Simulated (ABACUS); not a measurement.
# Electronic-structure run of SnS₂ (part 1 of 2)

The run: band-structure run of SnS₂ (P-3m1, 3 atoms in the cell). Method and program: Kohn-Sham DFT of a periodic cell, r2SCAN, SG15 ONCV 1.2 PBE, no spin polarisation (ABACUS 3.10.1).

The structure derives from an entry of the Crystallography Open Database. It belongs to a series of runs on one base structure; here: bands on the converged density.

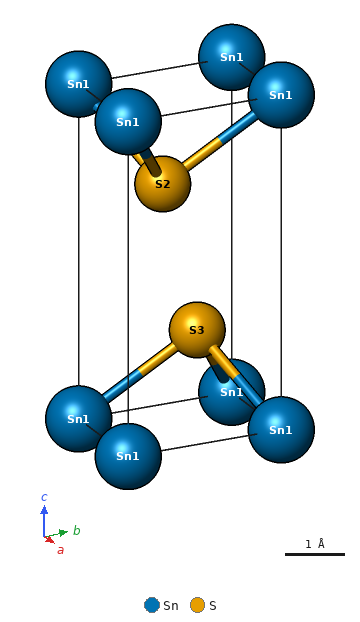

**Figure 1.** The input geometry (ball-and-stick view of the cell of the calculation, seen slightly off an axis; atoms are numbered from 1 in the order of the input). Near neighbours in the crystal (not all of them lie inside the picture): Sn has 6 S at 2.56 Å; S has 3 Sn at 2.56 Å.

**Summary**

```csv
quantity,value
outcome,converged
space group (tolerance 0.01 Å),P-3m1 (164)
electrons treated,26
Fermi energy of the self-consistent step,7.906 eV
gap on the band path,1.47 eV
hardware,"4 threads of Intel Xeon (Granite Rapids), 16 GiB of memory available, shared host"
```

**The input**
```
INPUT_PARAMETERS
suffix              SnS2
calculation         nscf
basis_type          pw
pseudo_dir          ./
symmetry            -1
dft_functional      MGGA_X_R2SCAN+MGGA_C_R2SCAN
ecutwfc             84.0
pseudo_rcut         10
nspin               1
nbands              23
ks_solver           dav
smearing_method     fd
smearing_sigma      0.00367493
scf_thr             1e-08
scf_nmax            100
mixing_type         broyden
mixing_beta         0.7
mixing_tau          1
init_chg            file
pw_diag_thr         1e-07
out_band            1
kpar                4
```

**File STRU**
```
ATOMIC_SPECIES
Sn 118.7100 Sn_ONCV_PBE-1.2.upf
S 32.0600 S_ONCV_PBE-1.2.upf

LATTICE_CONSTANT
1.8897261246

LATTICE_VECTORS
3.6390000000 0.0000000000 0.0000000000
-1.8195000000 3.1514664444 0.0000000000
0.0000000000 0.0000000000 5.8680000000

ATOMIC_POSITIONS
Direct

Sn
0.0
1
0.0000000000 0.0000000000 0.0000000000 1 1 1

S
0.0
2
0.6666666667 0.3333333333 0.7500000000 1 1 1
0.3333333333 0.6666666667 0.2500000000 1 1 1
```

**File KPT**
```
K_POINTS
12
Line
0.00000000 0.00000000 0.00000000 10 // G
0.50000000 0.00000000 0.00000000 10 // M
0.33333333 0.33333333 0.00000000 10 // K
0.00000000 0.00000000 0.00000000 10 // G
0.00000000 0.00000000 0.50000000 10 // A
0.50000000 0.00000000 0.50000000 10 // L
0.33333333 0.33333333 0.50000000 10 // H
0.00000000 0.00000000 0.50000000 1 // A
0.50000000 0.00000000 0.50000000 10 // L
0.50000000 0.00000000 0.00000000 1 // M
0.33333333 0.33333333 0.00000000 10 // K
0.33333333 0.33333333 0.50000000 1 // H
```

Command:
```bash
OMP_NUM_THREADS=1 mpirun -np 4 abacus > log
```

**What the program printed**
```
ABACUS v3.10.1

               Atomic-orbital Based Ab-initio Computation at UStc

 ------------------------------------------------------------------------------------

 READING GENERAL INFORMATION
                           global_out_dir = OUT.SnS2/
                           global_in_card = INPUT
                               pseudo_dir = ./
                              orbital_dir =
                                    DSIZE = 4
                                    GSIZE = 1

 READING UNITCELL INFORMATION
                                    ntype = 2
                  lattice constant (Bohr) = 1.88973
              lattice constant (Angstrom) = 1

 READING ATOM TYPE 1
                               atom label = Sn
                      L=0, number of zeta = 1
                      L=1, number of zeta = 1
                      L=2, number of zeta = 1
             number of atom for this type = 1

 READING ATOM TYPE 2
                               atom label = S
                      L=0, number of zeta = 1
                      L=1, number of zeta = 1
                      L=2, number of zeta = 1
             number of atom for this type = 2

                        TOTAL ATOM NUMBER = 3
DIRECT COORDINATES
    atom                   x                   y                   z     mag                  vx                  vy                  vz
taud_Sn1            0.0000000000        0.0000000000        0.0000000000  0.0000        0.0000000000        0.0000000000        0.0000000000
taud_S1            0.6666666667        0.3333333333        0.7500000000  0.0000        0.0000000000        0.0000000000        0.0000000000
taud_S2            0.3333333333        0.6666666667        0.2500000000  0.0000        0.0000000000        0.0000000000        0.0000000000

                          Volume (Bohr^3) = 454.131
                             Volume (A^3) = 67.2952

 Lattice vectors: (Cartesian coordinate: in unit of a_0)
               +3.639                  +0                  +0
              -1.8195            +3.15147                  +0
                   +0                  +0              +5.868
 Reciprocal vectors: (Cartesian coordinate: in unit of 2 pi/a_0)
            +0.274801           +0.158656                  -0
                   -0           +0.317313                  -0
                   +0                  -0           +0.170416
 The esolver type has been set to : ksdft_pw

                PAO radial cut off (Bohr) = 10

 Read in pseudopotential file is Sn_ONCV_PBE-1.2.upf
                     pseudopotential type = NC
          exchange-correlation functional = PBE
                 nonlocal core correction = 0
                        valence electrons = 14
                                     lmax = 2
                           number of zeta = 0
                     number of projectors = 6
                           L of projector = 0
                           L of projector = 0
                           L of projector = 1
                           L of projector = 1
                           L of projector = 2
                           L of projector = 2
 XC functional updated to : MGGA_X_R2SCAN+MGGA_C_R2SCAN
          exchange-correlation functional = MGGA_X_R2SCAN+MGGA_C_R2SCAN
                PAO radial cut off (Bohr) = 10

 Read in pseudopotential file is S_ONCV_PBE-1.2.upf
                     pseudopotential type = NC
          exchange-correlation functional = PBE
                 nonlocal core correction = 0
                        valence electrons = 6
                                     lmax = 1
                           number of zeta = 0
                     number of projectors = 4
                           L of projector = 0
                           L of projector = 0
                           L of projector = 1
                           L of projector = 1
 XC functional updated to : MGGA_X_R2SCAN+MGGA_C_R2SCAN
          exchange-correlation functional = MGGA_X_R2SCAN+MGGA_C_R2SCAN
     initial pseudo atomic orbital number = 0

 SETUP THE ELECTRONS NUMBER
            electron number of element Sn = 14
      total electron number of element Sn = 14
             electron number of element S = 6
       total electron number of element S = 12
            AUTOSET number of electrons:  = 26
                           occupied bands = 13
                                   NBANDS = 23
                                   NLOCAL = 27

%%%%%%%%%%%%%%%%%%%%%%%%%%%%%%%%%%%%%%%%%%%%%%%%%%%%%%%%%%%%%%%%%%%%%%%%%%%%%%%%%%%%%%%%%%%%%%%%%%%%%%%%%%
 Warning: the number of valence electrons in pseudopotential > 4 for Sn: [Kr] 4d10 5s2 5p2
 Pseudopotentials with additional electrons can yield (more) accurate outcomes, but may be less efficient.
 If you're confident that your chosen pseudopotential is appropriate, you can safely ignore this warning.
%%%%%%%%%%%%%%%%%%%%%%%%%%%%%%%%%%%%%%%%%%%%%%%%%%%%%%%%%%%%%%%%%%%%%%%%%%%%%%%%%%%%%%%%%%%%%%%%%%%%%%%%%%

 SETUP THE PLANE WAVE BASIS
 energy cutoff for charge/potential (unit:Ry) = 336
            fft grid for charge/potential = [ 45, 45, 72 ]
                        fft grid division = [ 1, 1, 1 ]
        big fft grid for charge/potential = [ 45, 45, 72 ]
                                     nbxx = 145800
                                     nrxx = 145800

 SETUP PLANE WAVES FOR CHARGE/POTENTIAL
                    number of plane waves = 47183
                         number of sticks = 1099

 PARALLEL PW FOR CHARGE/POTENTIAL
     PROC   COLUMNS(POT)             PW
        1           1099          47183
 --------------- sum -------------------
        1           1099          47183
                            number of |g| = 2174
                                  max |g| = 30.3918
                                  min |g| = 0

----------- Double Check Mixing Parameters Begin ------------
mixing_type: broyden
mixing_beta: 0.7
mixing_gg0: 1
mixing_gg0_min: 0.1
mixing_ndim: 8
----------- Double Check Mixing Parameters End ------------

 SETUP K-POINTS
                                    nspin = 1
                                   nkstot = 93
K-POINTS DIRECT COORDINATES
 KPOINTS    DIRECT_X    DIRECT_Y    DIRECT_Z  WEIGHT
       1  0.00000000  0.00000000  0.00000000  1.0000
       2  0.05000000  0.00000000  0.00000000  1.0000
       3  0.10000000  0.00000000  0.00000000  1.0000
       4  0.15000000  0.00000000  0.00000000  1.0000
       5  0.20000000  0.00000000  0.00000000  1.0000
       6  0.25000000  0.00000000  0.00000000  1.0000
       7  0.30000000  0.00000000  0.00000000  1.0000
       8  0.35000000  0.00000000  0.00000000  1.0000
       9  0.40000000  0.00000000  0.00000000  1.0000
      10  0.45000000  0.00000000  0.00000000  1.0000
      11  0.50000000  0.00000000  0.00000000  1.0000
      12  0.48333333  0.03333333  0.00000000  1.0000
      13  0.46666667  0.06666667  0.00000000  1.0000
      14  0.45000000  0.10000000  0.00000000  1.0000
      15  0.43333333  0.13333333  0.00000000  1.0000
      16  0.41666666  0.16666666  0.00000000  1.0000
      17  0.40000000  0.20000000  0.00000000  1.0000
      18  0.38333333  0.23333333  0.00000000  1.0000
      19  0.36666666  0.26666666  0.00000000  1.0000
      20  0.35000000  0.30000000  0.00000000  1.0000
      21  0.33333333  0.33333333  0.00000000  1.0000
      22  0.30000000  0.30000000  0.00000000  1.0000
      23  0.26666666  0.26666666  0.00000000  1.0000
      24  0.23333333  0.23333333  0.00000000  1.0000
      25  0.20000000  0.20000000  0.00000000  1.0000
      26  0.16666666  0.16666666  0.00000000  1.0000
      27  0.13333333  0.13333333  0.00000000  1.0000
      28  0.10000000  0.10000000  0.00000000  1.0000
      29  0.06666667  0.06666667  0.00000000  1.0000
      30  0.03333333  0.03333333  0.00000000  1.0000
[... 63 further k points ...]

           k-point number in this process = 24
       minimum distributed K point number = 23

[... K-POINTS CARTESIAN COORDINATES: 24 rows ...]

[... K-POINTS DIRECT COORDINATES: 24 rows ...]

 SETUP PLANE WAVES FOR WAVE FUNCTIONS
     energy cutoff for wavefunc (unit:Ry) = 84
              fft grid for wave functions = [ 45, 45, 72 ]
                    number of plane waves = 7163
                         number of sticks = 313

 PARALLEL PW FOR WAVE FUNCTIONS
     PROC   COLUMNS(POT)             PW
        1            313           7163
 --------------- sum -------------------
        1            313           7163

 SETUP NONLOCAL PSEUDOPOTENTIALS IN PLANE WAVE BASIS
 Sn non-local projectors:
 projector 1 L=0
 projector 2 L=0
 projector 3 L=1
 projector 4 L=1
 projector 5 L=2
 projector 6 L=2
 S non-local projectors:
 projector 1 L=0
 projector 2 L=0
 projector 3 L=1
 projector 4 L=1
      TOTAL NUMBER OF NONLOCAL PROJECTORS = 34

 Init Non-Local PseudoPotential table :
 Init Non-Local-Pseudopotential done.

                                     npwx = 5948

 -------------------------------------------
 NONSELF-CONSISTENT
 -------------------------------------------
                                 init_chg = file
 try to read charge from file
 Read in the charge density: OUT.SnS2//SnS2-CHARGE-DENSITY.restart
 try to read kinetic energy density from file
 Read in the kinetic energy density: OUT.SnS2//SnS2-TAU-DENSITY.restart
```
